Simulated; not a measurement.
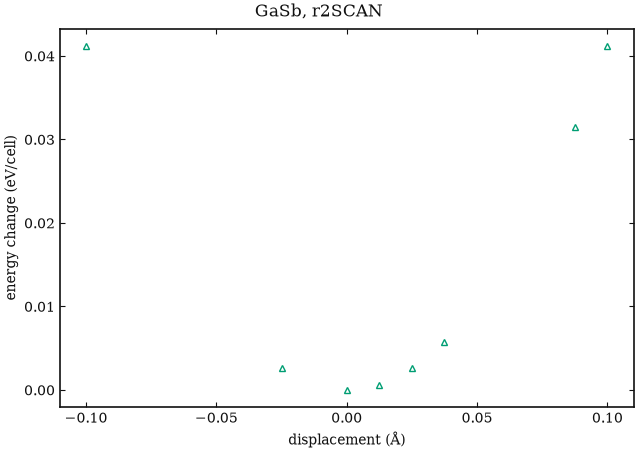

The figure shows the energy change against displacement for GaSb, space group F-43m (No. 216).

Starting cell:
```xyz
2
Lattice="0.0000 3.0590 3.0590 3.0590 0.0000 3.0590 3.0590 3.0590 0.0000" Properties=species:S:1:pos:R:3 pbc="T T T"
Ga    0.0000    0.0000    0.0000
Sb    4.5885    4.5885    4.5885
```

Computed with an electronic-structure code: all atoms of one element of a crystal moved along a line, all else fixed, by plane-wave density functional theory with PAW datasets, free energies less that of the undisturbed cell; scalar-relativistic. Level: r2SCAN, no spin polarisation.

wave cutoff 500 eV; k mesh 10×10×10; occupations Gaussian; smearing width 0.05 eV; k shift (0, 0, 0) (mesh steps); start as given; moved element Ga; direction (0, 0, 1) (Cartesian unit vector).

The points at displacement −0.075, −0.025, 0.05 and 0.1 follow from computed ones by symmetry.

The points at displacement −0.0750 Å, −0.0500 Å, 0.0500 Å, 0.0625 Å and 0.0750 Å are left out of the plot. What values does the calculation give there?

| displacement (Å) | energy change (eV/cell) |
| --- | --- |
| −0.0750 | 0.0232 |
| −0.0500 | 0.0103 |
| 0.0500 | 0.0103 |
| 0.0625 | 0.0161 |
| 0.0750 | 0.0232 |

Limits of the calculation: reference crystal is not relaxed.

Timing: 9 of the runs behind this (r2SCAN single point; inputs of 2 atoms) needed 27 to 43 s of wall time each (median 36 s), on one thread of Intel Xeon at 2.5 GHz (Skylake/Cascade Lake) or Intel Xeon at 2.7 GHz. Launch command: `dft run input.yaml --threads 1 --pin off --max-ram 2560MiB --backend cpu --events-out ev --progress --plain --runs-dir out`. The hosts were shared, and the program was a development build.
